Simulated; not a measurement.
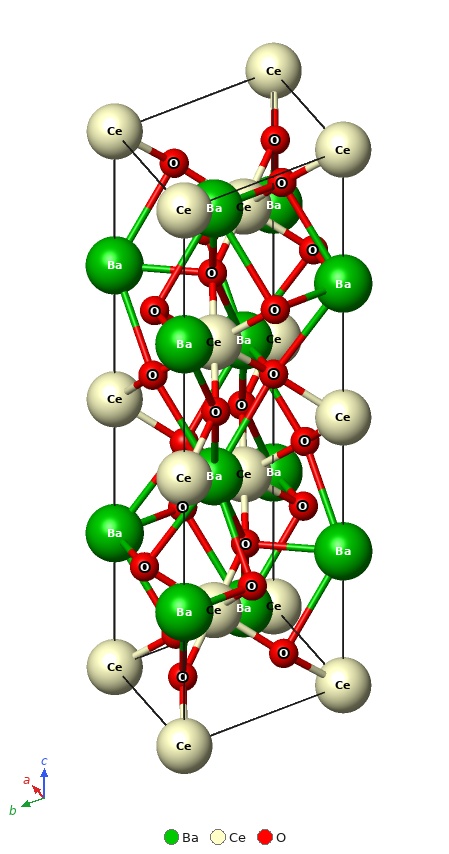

The image is a ball-and-stick drawing of a crystal, viewed from a general direction. The edges of the conventional unit cell are marked.

The composition is BaCeO$_{3}$.

Question: To which atoms is each O bonded?

Answer: Each O has three Ba and two Ce.

Question: Describe the connectivity.

Answer: The bonds build a three-dimensional framework.

Origin of the cell: a structure as deposited in the Crystallography Open Database. The atoms were relaxed in a fixed cell with the program, DFT, PBE, plane-wave PAW, scalar-relativistic.

Timing: the run behind this (10 atoms in its input) took 41 s of wall time on one thread of Intel Xeon Platinum 8488C (Sapphire Rapids). The host was shared with other jobs. The program was a development build.
